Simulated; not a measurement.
**ZnIn2S4: band-structure calculation**

ZnIn2S4 (P3m1, 7 atoms in the cell), computed with DFT, r2SCAN, plane waves, PAW, no spin polarisation.

The structure derives from a Materials Project entry. The geometry comes from this level: r2scan-rvv10.

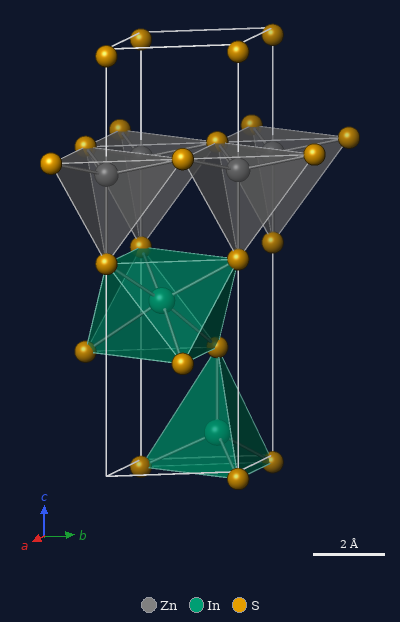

Figure 1. The structure (polyhedral view of the cell of the calculation, seen slightly off an axis; polyhedra are completed across the faces of the cell). An atom can appear more than once, as a periodic image.

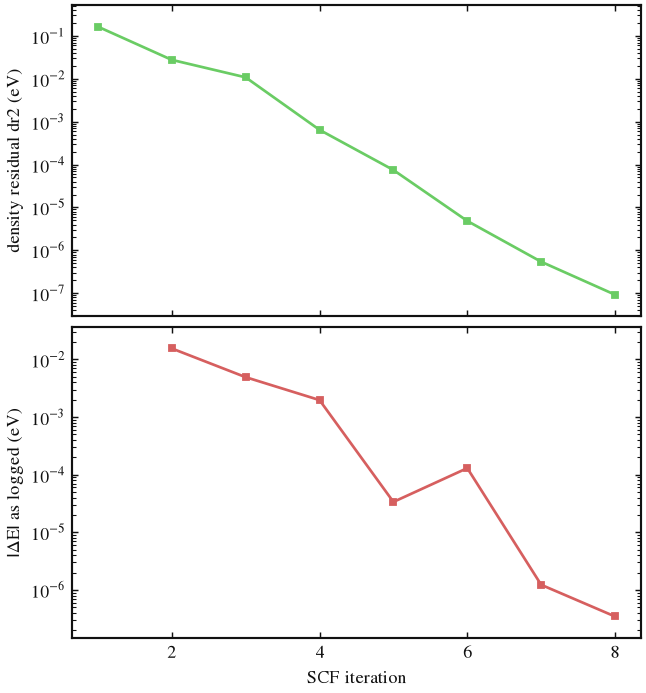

Figure 2. Convergence of the self-consistent field: density residual dr2 and size of the energy change against the SCF iteration. The residual falls at every step.

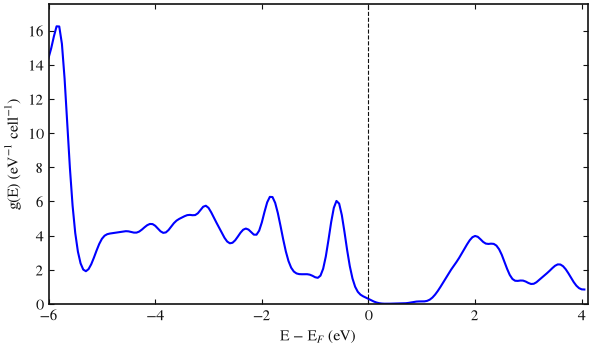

Figure 3. Density of states (the curve is built from the levels of the k mesh with Gaussians 0.3 eV wide, which also blur the band edges), with energies from the Fermi level. Small ripples come from the finite k-point mesh.

These pictures come from the run below.

Input file:
```yaml
crystal:
  lattice:
    - [3.8744562846, 0.0, 0.0]
    - [-1.9372281423, 3.3553775683, 0.0]
    - [0.0, 0.0, 12.2181311009]
  atoms:
    - { symbol: Zn, position: [0.0, 0.0, 0.7062221943] }
    - { symbol: In, position: [0.6666666667, 0.3333333333, 0.3946250219] }
    - { symbol: In, position: [0.3333333333, 0.6666666667, 0.0694831836] }
    - { symbol: S, position: [0.3333333333, 0.6666666667, 0.7483793568] }
    - { symbol: S, position: [0.3333333333, 0.6666666667, 0.2690806351] }
    - { symbol: S, position: [0.0, 0.0, 0.4972021112] }
    - { symbol: S, position: [0.0, 0.0, 0.9830074972] }
kpoints:
  mp_grid: { grid: [12, 12, 2] }
  band_path:
    path:
      - [0.0, 0.0, 0.0]
      - [0.5, 0.0, 0.0]
      - [0.3333333333, 0.3333333333, 0.0]
      - [0.0, 0.0, 0.5]
      - [0.5, 0.0, 0.5]
      - [0.3333333333, 0.3333333333, 0.5]
    npoints: 1
hamiltonian:
  xc: r2scan
scf:
  occupations: { method: fixed }
  n_extra_bands: 5
output:
  forces: true
  stress: true
  eigenvalues: true
```

Run as:
```bash
dft run input.yaml --threads 4 --pin off --max-ram 5529MiB --backend cpu --events-out ev --progress --plain --runs-dir out
```

Log:
```
scf.n_extra_bands = 5 over 31 filled bands (N_el = 62.0): the run solves 36 bands
Engine: dft, aarch64-unknown-linux-gnu
Pseudopotentials: kind: paw
Pseudopotential: Zn, paw, valence charge 12, recommended cutoff 500 eV (meta_gga), Zn.paw
Pseudopotential: In, paw, valence charge 13, recommended cutoff 500 eV (meta_gga), In.paw
Pseudopotential: S, paw, valence charge 6, recommended cutoff 500 eV (meta_gga), S.paw
Functional definition: r2SCAN
  parameter k0 = 0.174
  parameter k1 = 0.065
  parameter a1 = 4.9479
  exchange = r2scan_x(k0 = k0, k1 = k1, a1 = a1)
  correlation = r2scan_c
Crystal: 7 atoms, lattice volume = 158.839 Å³
Basis set: ecut = 500 eV, 4011 PW (Γ), exchange–correlation on 120×120×360 points (64 copies of the dense FFT grid, shifted against one another)
Bands: 36, of which v1, the nominal top of the filled ones, is band 31 counted from 1 (30 counted from 0)
Symmetry: 6 space group operations
Space group: P3m1 (ITA 156), of the structure as read, at distance tolerance 5.4e-5 Å
k-points: 38 of 288 (time reversal used)
Non-local potential: Zn, projectors of the file, l = 0: 2, l = 1: 2, l = 2: 3, l = 3: 1
Non-local potential: In, projectors of the file, l = 0: 2, l = 1: 2, l = 2: 2, l = 3: 2
Non-local potential: S, projectors of the file, l = 0: 2, l = 1: 2, l = 2: 2
PAW form: soft (Blöchl's): semilocal exchange-correlation on the pseudo side does not see the compensation charge
PAW frozen core: Zn, regenerated for the run's functional (the file was generated under x = pbe(κ = 0.804, μ = 0.2195149727645171), c = pbe(β = 0.06672455060314922))
PAW frozen core: In, regenerated for the run's functional (the file was generated under x = pbe(κ = 0.804, μ = 0.2195149727645171), c = pbe(β = 0.06672455060314922))
PAW frozen core: S, regenerated for the run's functional (the file was generated under x = pbe(κ = 0.804, μ = 0.2195149727645171), c = pbe(β = 0.06672455060314922))
PAW one-centre angular grid: Zn, 590 points (default); XC on 261 of its mesh's 2673 points in the sphere
PAW one-centre angular grid: In, 590 points (default); XC on 289 of its mesh's 2783 points in the sphere
PAW one-centre angular grid: S, 302 points (default); XC on 160 Gauss nodes
Initial density: superposition of atomic densities (neutral atoms: chi_scale 0, normalization atom), corrected by the library's trained network
Initial wavefunctions: pseudopotential atomic-orbital guess
Functional: x = r2scan, c = r2scan; τ floored in thin density (d = 2e-4 eV/Å³)
SCF iter   1: F=—  HF=-18177.878168 eV  |F-HF|=—  |Δ(HF+E_count)|=         —  Δρ=1.04e-2  dr2=1.64e-1  dr2_τ=3.40e-2  ethr=1.77e-3  ⟨swp⟩=4.8  Hψ=4802  notcnv=0  defer=114
preconditioner: auto → Resta (q_TF=auto, 2.332 Å⁻¹)  ε∞=4.4  [insulator: Δε(μ)=0.996 eV  Ē_g=12.556 eV  n_scr=38 (ndim 8)  ℏωp=23.2 eV  f_vac=0.028  ε∞_Penn≈4.4]
SCF iter   2: F=—  HF=-18177.893652 eV  |F-HF|=—  |Δ(HF+E_count)|=   1.55e-2  Δρ=3.58e-3  dr2=2.76e-2  dr2_τ=5.48e-4  ethr=2.65e-4  ⟨swp⟩=2.0  Hψ=2354  notcnv=0  defer=114
SCF iter   3: F=—  HF=-18177.888736 eV  |F-HF|=—  |Δ(HF+E_count)|=   4.92e-3  Δρ=2.63e-3  dr2=1.08e-2  dr2_τ=1.14e-4  ethr=4.45e-5  ⟨swp⟩=2.0  Hψ=2010  notcnv=0  defer=114
SCF iter   4: F=—  HF=-18177.886762 eV  |F-HF|=—  |Δ(HF+E_count)|=   1.97e-3  Δρ=5.45e-4  dr2=6.45e-4  dr2_τ=1.88e-5  ethr=1.74e-5  ⟨swp⟩=2.2  Hψ=2002  notcnv=0  defer=114
SCF iter   5: F=—  HF=-18177.886795 eV  |F-HF|=—  |Δ(HF+E_count)|=   3.37e-5  Δρ=1.63e-4  dr2=7.47e-5  dr2_τ=1.75e-6  ethr=1.04e-6  ⟨swp⟩=2.0  Hψ=2285  notcnv=0  defer=114
SCF iter   6: F=—  HF=-18177.886665 eV  |F-HF|=—  |Δ(HF+E_count)|=   1.30e-4  Δρ=4.19e-5  dr2=4.85e-6  dr2_τ=4.00e-7  ethr=1.20e-7  ⟨swp⟩=2.0  Hψ=2027  notcnv=0  defer=84
SCF iter   7: F=—  HF=-18177.886666 eV  |F-HF|=—  |Δ(HF+E_count)|=   1.23e-6  Δρ=1.88e-5  dr2=5.43e-7  dr2_τ=1.33e-8  ethr=7.82e-9  ⟨swp⟩=2.0  Hψ=2014  notcnv=0  defer=86
SCF iter   8: F=-18177.886667 eV  HF=-18177.886667 eV  |F-HF|=4.99e-8  |Δ(HF+E_count)|=   3.47e-7  Δρ=4.61e-6  dr2=9.26e-8  dr2_τ=5.48e-9  ethr=1.61e-10  ⟨swp⟩=12.7  Hψ=7561  notcnv=0
SCF 1 converged in 8 iterations: F = -18177.886667 eV  dr2 = 9.26e-8
  greatest PAW one-centre occupation: 0.986 electrons in one spin orbital (limit 2), on the In atom at site 1 (counted from 0), in its partial waves of l = 2
NSCF: frozen V_eff on 6 k-points
SCF converged after 8 iterations
Free energy (F): -18177.886667 eV
Harris-Foulkes:  -18177.886667 eV  (|F-HF|=4.99e-8)
Internal energy: -18177.886667 eV  (E = F + TS)
E sigma→0 (E₀):  -18177.886667 eV
Fermi energy:    6.660581 eV
--- Per-component energies (eV) ---
  E_band       = -147.312226
  E_kinetic    = 1043.682927
  E_local      = -5197.668862  (includes V_loc(G=0)·N_el)
  E_nonlocal   = 1471.206211
  E_hartree    = 2103.957530
  E_xc         = -890.236497
  E_vxc        = -640.975896  (∫ρ·V_xc dr)
  E_paw        = -12663.562088  (= ΣΔE_a)
  E_vpaw       = -1066.242147  (= ΣTr[D̂ρ^β])
  E_aug_tail   = -0.000037  (compensation charges beyond the density's cutoff)
  E_vtau       = 34.775554  (kinetic-family band-sum trace: ∫τ·v_τ [+ j·A + Jᵃ·Aᵃ] dr)
  E_ewald      = -4046.575256
  E_core_change = 1.309406  (= ΣΔE_core)
  E_smearing   = -0.000000  (= −TS)
  E_closure    = 0.000000  (closes the sum)
  Σ components = -18177.886667   (vs F -18177.886667, Δ=0.00e0)
--- Forces (eV/Å), atoms counted from 1 ---
  atom   1  Zn    -0.00000000    -0.00000000     0.01057122
  atom   2  In    -0.00000000    -0.00000000     0.00994298
  atom   3  In     0.00000000     0.00000000    -0.01032115
  atom   4  S      0.00000000     0.00000000    -0.01275929
  atom   5  S     -0.00000000    -0.00000000    -0.00962221
  atom   6  S      0.00000000     0.00000000    -0.02097787
  atom   7  S     -0.00000000    -0.00000000     0.03315305
  max |Σ_I F_I| component: 1.33e-5 eV/Å
--- Stress (GPa, compression-positive) ---
        0.874584       0.000000      -0.000000
        0.000000       0.874584       0.000000
       -0.000000       0.000000       0.867918
  P = ⅓ Tr σ = 0.8724 GPa (8.724 kbar)
--- Band table (eV; the first three rows and the last of 38) ---
  k-point 0: bands = ["-9.6363", "-9.3948", "-9.3948", "-9.1947", "-9.1947", "-8.7882", "-8.7882", "-8.7758", "-8.6305", "-8.6305", "-8.3570", "-7.6497", "-6.6850", "-5.8093", "-0.1322", "0.3960", "0.3960", "0.6654", "0.8973", "0.8973", "2.4965", "3.4138", "3.9473", "3.9473", "4.6737", "4.6737", "4.9826", "4.9826", "6.0542", "6.6598", "6.6598", "7.2165", "8.7766", "9.7454", "10.5089", "11.3995"]
  k-point 1: bands = ["-9.6364", "-9.3948", "-9.3948", "-9.1947", "-9.1947", "-8.7882", "-8.7882", "-8.7754", "-8.6305", "-8.6305", "-8.3511", "-7.6728", "-6.6416", "-5.8400", "-0.1611", "0.3960", "0.3960", "0.8973", "0.8973", "0.9052", "1.9038", "3.9460", "3.9460", "4.1718", "4.6804", "4.6804", "4.9764", "4.9764", "5.3452", "6.6606", "6.6606", "7.7940", "8.5840", "9.7892", "10.3087", "11.4158"]
  k-point 2: bands = ["-9.6467", "-9.4166", "-9.3878", "-9.2013", "-9.1942", "-8.8353", "-8.7825", "-8.7500", "-8.6373", "-8.6297", "-8.2641", "-7.5951", "-6.6147", "-5.7695", "-0.1006", "0.3970", "0.4122", "0.6733", "0.8885", "0.8970", "2.4234", "3.3806", "3.6413", "3.8551", "4.2902", "4.5086", "4.7926", "5.0397", "6.0900", "6.2270", "6.5567", "7.5887", "8.9953", "10.0704", "10.7121", "11.0795"]
  k-point 37: bands = ["-9.8820", "-9.4661", "-9.3300", "-9.2081", "-9.2059", "-9.1115", "-8.9251", "-8.6362", "-8.6306", "-8.6116", "-6.4528", "-6.3046", "-5.8875", "-5.1136", "-0.4952", "0.0105", "0.6243", "0.6715", "0.7581", "0.8800", "1.2682", "1.3855", "1.7306", "1.7628", "2.4080", "2.8542", "3.8480", "3.8542", "3.8686", "4.6874", "6.0176", "8.7675", "9.3045", "10.3564", "11.4059", "12.3037"]
```

File bands.tsv:
```
# k_distance	band_0	band_1	band_2	band_3	band_4	band_5	band_6	band_7	band_8	band_9	band_10	band_11	band_12	band_13	band_14	band_15	band_16	band_17	band_18	band_19	band_20	band_21	band_22	band_23	band_24	band_25	band_26	band_27	band_28	band_29	band_30	band_31	band_32	band_33	band_34	band_35
# fermi_ev = 6.660581
# lock_threshold_ev = 1e-6
# [0, 0, 0] at k_distance = 0.000000
# [0.5, 0, 0] at k_distance = 0.936286
# [0.3333333333, 0.3333333333, 0] at k_distance = 1.476851
# [0, 0, 0.5] at k_distance = 2.588136
# [0.5, 0, 0.5] at k_distance = 3.524422
# [0.3333333333, 0.3333333333, 0.5] at k_distance = 4.064987
# levels_relative_to = fermi_ev
# free_energy_ev = -18177.886667
# largest_residual_norms_ev = 4.077e-4 3.932e-4 6.721e-4 4.072e-4 5.006e-4 4.240e-4 4.413e-4 4.054e-4 3.534e-4 3.773e-4 1.127e-3 7.878e-4 7.451e-4 1.378e-3 4.198e-4 1.916e-3 1.072e-3 9.336e-4 8.865e-4 8.667e-4 1.786e-3 1.890e-3 2.268e-3 2.340e-3 2.291e-3 2.655e-3 5.545e-4 6.243e-4 5.966e-4 1.285e-3 1.323e-3 1.141e-3 1.376e-3 1.437e-3 2.135e-3 2.492e-3
0.000000	-16.296836	-16.055350	-16.055350	-15.855281	-15.855281	-15.448800	-15.448800	-15.436368	-15.291112	-15.291112	-15.017578	-14.310279	-13.345531	-12.469855	-6.792817	-6.264602	-6.264602	-5.995228	-5.763310	-5.763310	-4.164046	-3.246811	-2.713330	-2.713330	-1.986922	-1.986922	-1.677990	-1.677990	-0.606378	-0.000736	-0.000736	0.555897	2.116065	3.084801	3.848315	4.738925
0.936286	-16.540107	-16.148271	-15.973838	-15.914429	-15.840299	-15.822805	-15.397747	-15.355683	-15.262240	-15.241393	-13.493216	-13.267837	-12.438222	-11.852699	-7.380715	-6.683679	-6.094109	-6.019010	-5.855825	-5.735962	-5.554900	-5.316509	-4.483130	-4.206472	-3.849912	-3.340668	-3.072266	-2.213618	-1.813471	-1.225068	-0.772185	1.409315	1.828238	2.621306	4.380709	4.534542
1.476851	-16.542620	-16.126626	-15.990619	-15.868714	-15.866500	-15.772022	-15.585656	-15.296764	-15.291186	-15.272197	-13.113594	-12.965121	-12.547829	-11.774062	-7.163602	-6.648673	-6.037877	-5.998904	-5.883589	-5.784971	-5.408835	-5.242648	-4.999088	-4.899239	-3.868714	-3.824377	-3.380033	-2.900385	-2.748824	-1.665974	-0.511914	1.996238	2.520113	3.843505	4.300391	5.825373
2.588136	-16.296932	-16.055350	-16.055350	-15.855282	-15.855282	-15.448799	-15.448799	-15.435979	-15.291113	-15.291113	-15.011717	-14.333397	-13.302152	-12.500570	-6.821657	-6.264593	-6.264593	-5.763309	-5.763309	-5.755387	-4.756783	-2.714561	-2.714561	-2.488830	-1.980178	-1.980178	-1.684157	-1.684157	-1.315418	0.000000	0.000000	1.133394	1.923400	3.128579	3.648143	4.755258
3.524422	-16.540100	-16.148376	-15.973840	-15.914394	-15.840216	-15.822805	-15.397748	-15.355680	-15.262241	-15.241393	-13.488074	-13.275772	-12.434303	-11.853446	-7.373513	-6.701315	-6.116611	-6.019076	-5.838415	-5.736039	-5.554253	-5.276363	-4.604374	-4.042755	-3.837538	-3.364649	-3.160200	-2.227375	-1.761799	-1.268680	-0.666359	1.285105	1.712964	2.697196	4.137957	4.794759
4.064987	-16.542615	-16.126635	-15.990618	-15.868712	-15.866492	-15.772035	-15.585637	-15.296763	-15.291185	-15.272198	-13.113379	-12.965152	-12.548117	-11.774132	-7.155804	-6.650096	-6.036270	-5.989044	-5.902465	-5.780536	-5.392385	-5.275052	-4.929995	-4.897812	-4.252579	-3.806392	-2.812594	-2.806362	-2.791994	-1.973170	-0.643007	2.106967	2.643898	3.695822	4.745322	5.643163
```

Summary:

| quantity | value |
| --- | --- |
| outcome | converged |
| space group (tolerance 0.01 Å) | P3m1 (156) |
| electrons treated | 62 |
| free energy | −18177.8867 eV |
| Fermi energy | 6.661 eV |
| gap on the k-point mesh | 0.56 eV |
| pressure | 0.87 GPa |
| largest force (length of the vector) | 0.033 eV/Å |
| hardware | 4 threads of Arm Neoverse V2, 24 GiB of memory available, shared host |
| wall time | 12 s (CPU time 45 s) |
| peak memory | 0.82 GiB |
